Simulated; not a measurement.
System: CoGe.

Input

```
crystal:
  lattice:
    - [4.5675389805, 0.0, 0.0]
    - [0.0, 4.5675389805, 0.0]
    - [0.0, 0.0, 4.5675389805]
  atoms:
    - { symbol: Co, position: [0.1383174411, 0.1383174411, 0.1383174411] }
    - { symbol: Co, position: [0.3616825589, 0.8616825589, 0.6383174411] }
    - { symbol: Co, position: [0.6383174411, 0.3616825589, 0.8616825589] }
    - { symbol: Co, position: [0.8616825589, 0.6383174411, 0.3616825589] }
    - { symbol: Ge, position: [0.830575851, 0.830575851, 0.830575851] }
    - { symbol: Ge, position: [0.6504637108, 0.1504637108, 0.330575851] }
    - { symbol: Ge, position: [0.330575851, 0.6504637108, 0.1504637108] }
    - { symbol: Ge, position: [0.1504637108, 0.330575851, 0.6504637108] }
basis:
  ecutwfc: 420
kpoints:
  mp_grid: { grid: [10, 10, 10] }
hamiltonian:
  xc: pbesol
scf:
  occupations: { method: gaussian, width: 0.15 }
output:
  forces: true
  stress: true
  eigenvalues: true
  write_density: true
  write_potential: true
  elf: true
  volumetric_format: npy
```

Launched as:

```sh
dft run input.yaml --threads 2 --pin off --max-ram 5120MiB --backend cpu --events-out ev --progress --plain --runs-dir out
```

Below, planes, directions and counts refer to the conventional cell (a = 6.46 Å, b = 6.46 Å, c = 7.91 Å, α = 90.00°, β = 90.00°, γ = 120.00°).

Space group R3; a structure from a database of computed crystals, not necessarily the ambient phase; changed on purpose from its base cell (all Ge atoms moved -0.075 Å, as atom 5 towards its neighbour atom 1 (Co) at 2.360 A); not relaxed (largest force 0.9 eV/Å); computed without spin polarisation.

Theory: DFT PBEsol, scalar-relativistic, plane waves, PAW.

What will maps of the electron localisation function show?

Co–Ge (2.40 Å): the ELF is about 0.40 at the midpoint.
Co–Ge (2.50 Å): the ELF is about 0.40 at the midpoint.

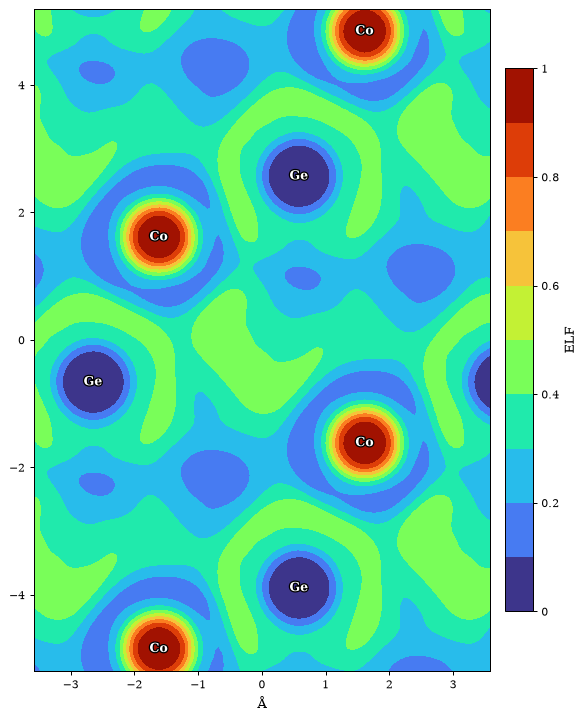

Computed electron localisation function on the (101) plane of the conventional cell. Atoms just off the plane (Ge, 0.9 Å away) can leave unmarked features too.

In a PAW calculation such maps are meaningful between the atoms, not at the nuclei.

The PBEsol single point behind this (8 atoms in its input) took 36 s of wall time on 2 threads of Intel Xeon 6975P-C (Granite Rapids), with a peak memory of 1.1 GiB. The host was shared, so the time is rough. The program was a development build.
